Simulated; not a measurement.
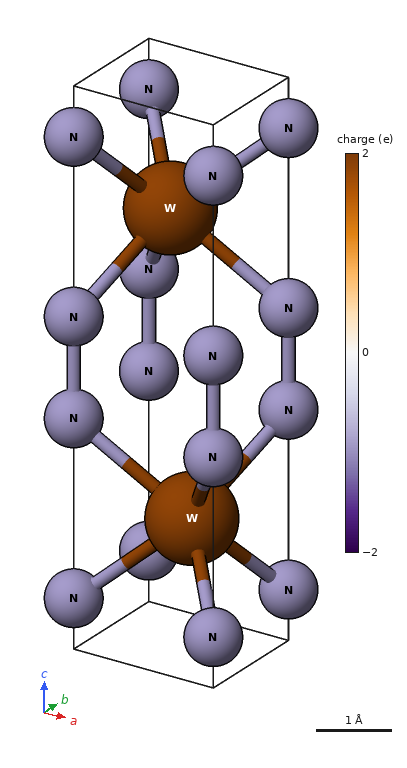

Ball-and-stick representation of a periodic structure, projected slightly off an axis. One simulation cell is framed, with atoms on its boundary repeated. The atoms of this WN₂ cell are coloured by their Bader charge.

Computed with DFT r2SCAN, scalar-relativistic, plane waves, PAW. Settings: a 500 eV plane-wave basis, a 12×12×4 grid in reciprocal space, Gaussian smearing of 0.02 eV, no spin polarisation.

**Read the charges from the picture.**

Most positive: W; most negative: N. Charges: about W +1.9 e; N -0.9 e.

The cell started as a structure listed in the Materials Project. Earlier steps of the study may have refined or changed the cell and positions. A calculation with the program used it as input.

At this level of theory the cell isn't at rest (stretched, at -6 GPa), so its distances can differ from those at equilibrium, the more so the softer the solid.

Run time: the r2SCAN single point behind this (6 atoms in its input) needed 2.7 min of wall time on one thread of Intel Xeon at 2.7 GHz, with a peak memory of 0.61 GiB. The host was shared with other jobs. The program was a development build.
